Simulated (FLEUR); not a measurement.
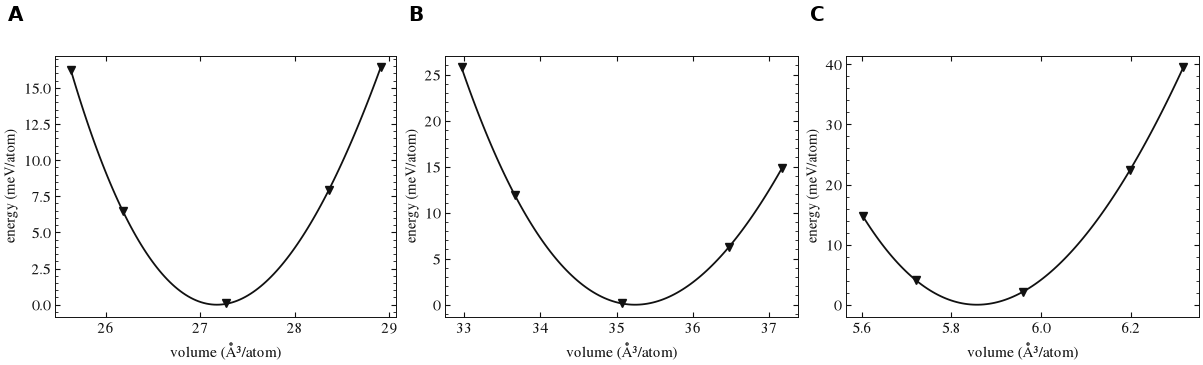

Each panel shows the energy against volume for one of these solids: BN, F-43m (No. 216); Bi, R-3m (No. 166); SnSe, Fm-3m (No. 225).

Method: all-electron LAPW DFT, no spin polarisation; energies at scaled volumes of the given cell, shape and fractions fixed, counted from the fit's minimum, third-order Birch-Murnaghan fit (FLEUR MaX-R8.1 (later development tree)). Level: SCAN.

Which panel belongs to which solid?

A is SnSe (energy from 0.09 meV/atom to 16.42 meV/atom, V0 27.18 Å³/atom, B0 53.4 GPa); B is Bi (energy from 0.14 meV/atom to 25.79 meV/atom, V0 35.24 Å³/atom, B0 49.7 GPa); C is BN (energy from 2.12 meV/atom to 39.48 meV/atom, V0 5.857 Å³/atom, B0 396 GPa).

For Bi, limits of the calculation: spin-orbit coupling left out, heavy elements; shape and atomic fractions are frozen while scaling, which makes layered, chain and framework solids too stiff.
